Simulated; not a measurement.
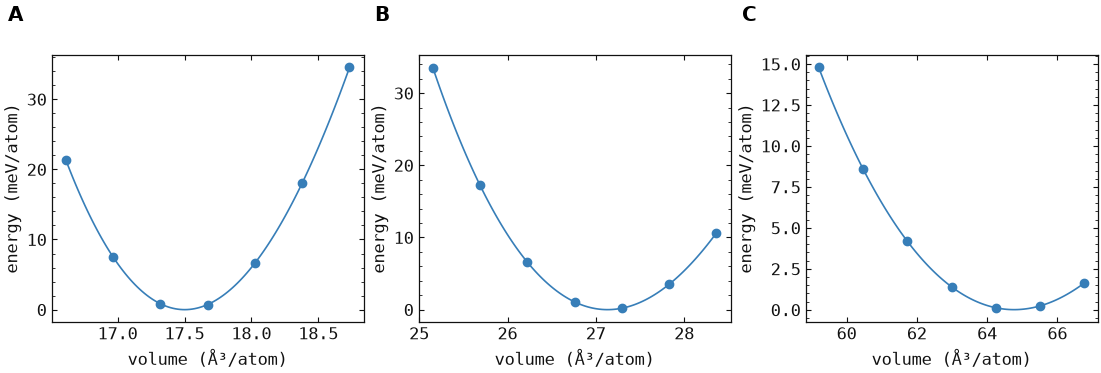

Each panel shows the energy against volume for one of these solids: Ba, Im-3m (No. 229); TiNb, Cmmm (No. 65); TiTe₂, P-3m1 (No. 164).

How it was computed, with an electronic-structure code: plane-wave DFT, no spin polarisation; energies at scaled volumes of the given cell, shape and fractions fixed, counted from the fit's minimum, third-order Birch-Murnaghan fit. Level: r2SCAN.

> Which panel belongs to which solid?

A is TiNb (energy from 0.73 meV/atom to 34.53 meV/atom, V0 17.5 Å³/atom, B0 141 GPa); B is TiTe₂ (energy from 0.20 meV/atom to 33.54 meV/atom, V0 27.13 Å³/atom, B0 65.6 GPa); C is Ba (energy from 0.11 meV/atom to 14.79 meV/atom, V0 64.77 Å³/atom, B0 8.8 GPa).

For TiNb, limits of the calculation: the atomic fractions, and in a volume scan the shape, are frozen while scaling, which makes layered, chain and framework solids too stiff.

For TiTe₂, limits of the calculation: the atomic fractions, and in a volume scan the shape, are frozen while scaling, which makes layered, chain and framework solids too stiff.

Run times: 3 timed runs behind this (r2SCAN equation of state) took 14 to 35 s of wall time each, on 2 threads of AMD EPYC 7R43 (Zen 3) or Intel Xeon Platinum 8375C (Ice Lake). The hosts were shared, so the times are rough. The program was a development build.
